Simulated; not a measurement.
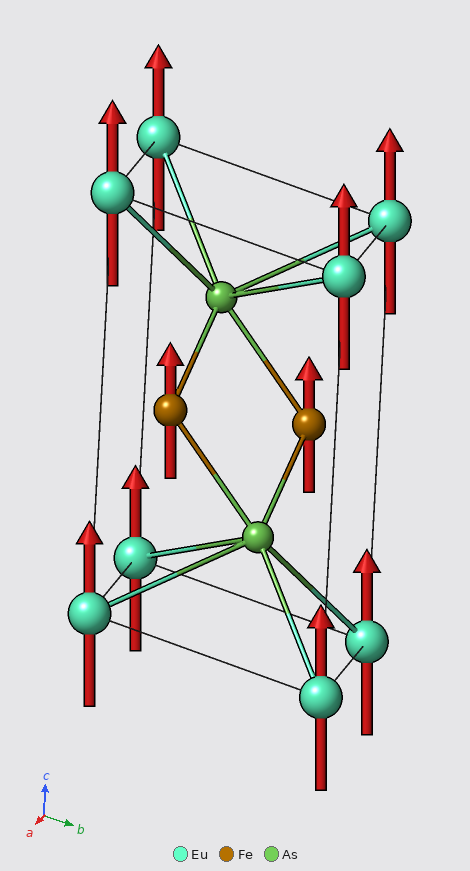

Shown here is a ball-and-stick view of the crystal, taken slightly off an axis. Atoms at the boundary of the cell (the run's own, in a reduced setting) (the box) are drawn once for each face, edge or corner they touch. Arrows are the site magnetic moments above 0.25 μB (those induced on non-metal atoms are left out); longer means larger, and red and blue are up and down (without spin-orbit coupling the axis itself is arbitrary).

This is the state reached for EuFe2As2. Level of theory and settings: DFT PBE, scalar-relativistic, plane waves, PAW, a 420 eV plane-wave basis, k-points about 0.21 Å⁻¹ apart, Gaussian smearing of 0.05 eV, collinear spins.

> Read the magnetic state from the picture.

Ferromagnetic (within this cell). Site moments: 1 Eu +6.7 μB and 2 Fe +2.3 μB. The net spin moment of the whole cell is 11.6 μB, including what lies between the atoms and on sites without an arrow.

The model was built from a structure as deposited in the Crystallography Open Database. Earlier steps of the study, as a rule a relaxation of our own, may have changed the cell and positions, so they can lie some per cent off the listed ones. A calculation with the program used it as input.

Time and hardware: the PBE single point behind this (5 atoms in its input) took 3.3 min of wall time on 4 threads of Arm Neoverse V1, with a peak memory of 2.5 GiB. Command: `dft run input.yaml --threads 4 --pin off --max-ram 7168MiB --backend cpu --events-out ev --progress --plain --runs-dir out`. The host was shared, so the time is rough. The program was a development build.
